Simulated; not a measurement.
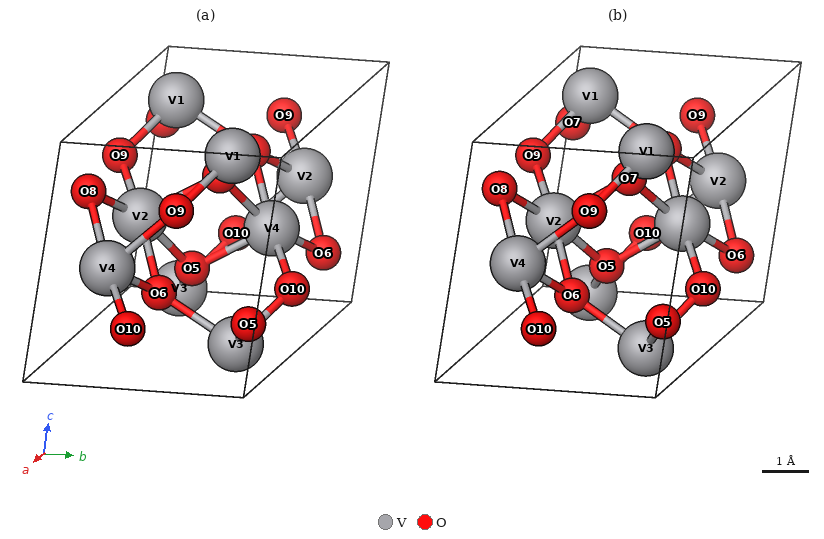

The structure of a crystal of V$_{2}$O$_{3}$ (set up in C2/c) before (left) and after (right) a relaxation, at one scale.

A ball-and-stick model of the conventional cell (2 times the calculation's cell), seen slightly off an axis. Lengths and directions refer to the drawn axes.

Level of theory: DFT, PBE, plane-wave PAW, default files, scalar-relativistic, frozen cores. Settings: plane-wave cutoff 420 eV; k-point mesh 9 × 9 × 8; occupations fermi dirac; smearing width 0.05 eV; collinear spin; potentials kind: paw, frozen_core: stored; atoms relaxed in a fixed cell; force threshold 0.02 eV/Å; at most 60 steps.

### Describe what moved and what it gained.

The largest moves, 0.11 Å, are those of V1, V2, V3 and V4. V3 goes roughly along [−1 −1 −3]. By element the largest moves are V 0.11 Å, O 0.09 Å. The cell stays as it was. Among the contacts that change: V1–V2 2.763 → 2.566 Å, V1–O9 1.923 → 1.996 Å, V1–V3 2.985 → 2.914 Å, V1–V3 (another image) 2.799 → 2.864 Å. Among the angles between lasting bonds that change: V1–O10–V2 83.8° → 77.3°, V3–O7–V4 83.4° → 77.2°, V1–O7–V2 120.5° → 126.7°. The space group stays C2/c (No. 15). The energy falls by 30.5 meV per atom in 5 accepted moves (6 points after the start). Largest force component: 0.59 eV/Å at the start, 0.012 eV/Å at the end. The line search rejected the trial step at point 2 of the run. The run may lie on a higher electronic state than the lowest, so the end point isn't shown to be the ground-state structure. Cost: 2.6 min on 4 threads of Intel(R) Xeon(R) Platinum 8488C (Sapphire Rapids) (shared host), peak memory 2 GiB.
